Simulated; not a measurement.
System: AlRu, space group Pm-3m (No. 221).

Starting cell:
```yaml
crystal:
  lattice:
    - [3.00408, 0.00000, 0.00000]
    - [0.00000, 3.00408, 0.00000]
    - [0.00000, 0.00000, 3.00408]
  atoms:
    - { symbol: Al, position: [0.00000, 0.00000, 0.00000] }
    - { symbol: Ru, position: [0.50000, 0.50000, 0.50000] }
```

Method: one atom of a crystal moved over a plane, all else fixed, by plane-wave density functional theory with PAW datasets, free energies less that of the undisturbed cell. Level: PBE, no spin polarisation.

- wave cutoff: 420 eV
- k mesh: 20×20×20
- occupations: Gaussian
- smearing width: 0.15 eV
- k shift: (0, 0, 0) (mesh steps)
- start: relaxed
- moved atom: 1
- direction 1: (0.7071, 0.7071, 0) (Cartesian unit vector)
- direction 2: (0, 0, 1) (Cartesian unit vector)

Describe the result: the map of the energy change over displacement d2 and displacement d1. The grid: displacement d2 −0.45, −0.225, 0, 0.225, 0.45 Å; displacement d1 −0.45, −0.225, 0, 0.225, 0.45 Å.

At the origin the energy is lower than all eight neighbouring grid points, so a minimum lies at or close to the given structure. The energy change is least, 0.00 eV/cell, at displacement d2 of 0 Å and displacement d1 of 0 Å, and largest, 2.17 eV/cell, at displacement d2 of −0.45 Å and displacement d1 of −0.45 Å (and at equivalent points).

Energy change (eV/cell); rows displacement d1 (Å), columns displacement d2 (Å):
```
        -0.45  -0.225     0  0.225  0.45
 -0.45   2.17    1.19  0.86   1.19  2.17
-0.225   1.05    0.41  0.19   0.41  1.05
     0   0.73    0.19  0.00   0.19  0.73
 0.225   1.05    0.41  0.19   0.41  1.05
  0.45   2.17    1.19  0.86   1.19  2.17
```

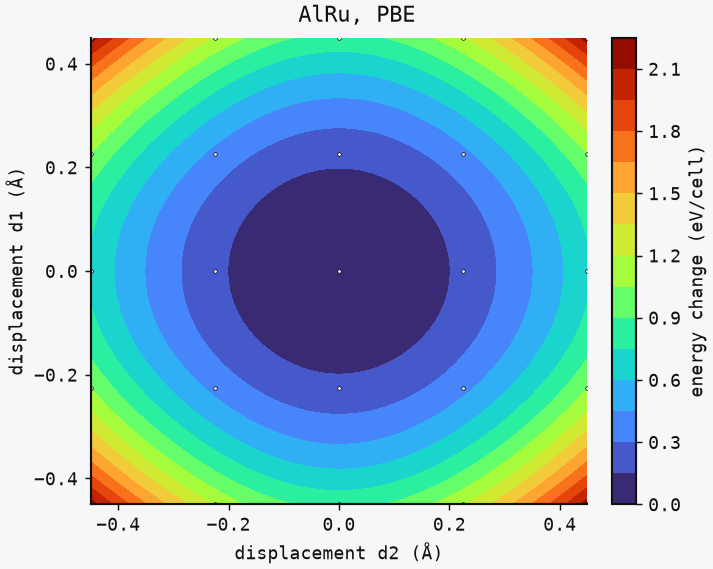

Time and hardware: 9 of the runs behind this (PBE single point; inputs of 2 atoms) took 6.6 to 91 s of wall time each (median 42 s), on 1 to 2 threads of Arm Neoverse V2 or Intel Xeon at 2.5 GHz (Skylake/Cascade Lake). Launch command of the longest: `dft run input.yaml --threads 2 --pin off --max-ram 5120MiB --backend cpu --events-out ev --progress --plain --runs-dir out`. The hosts were shared with other jobs. The program was a development build.
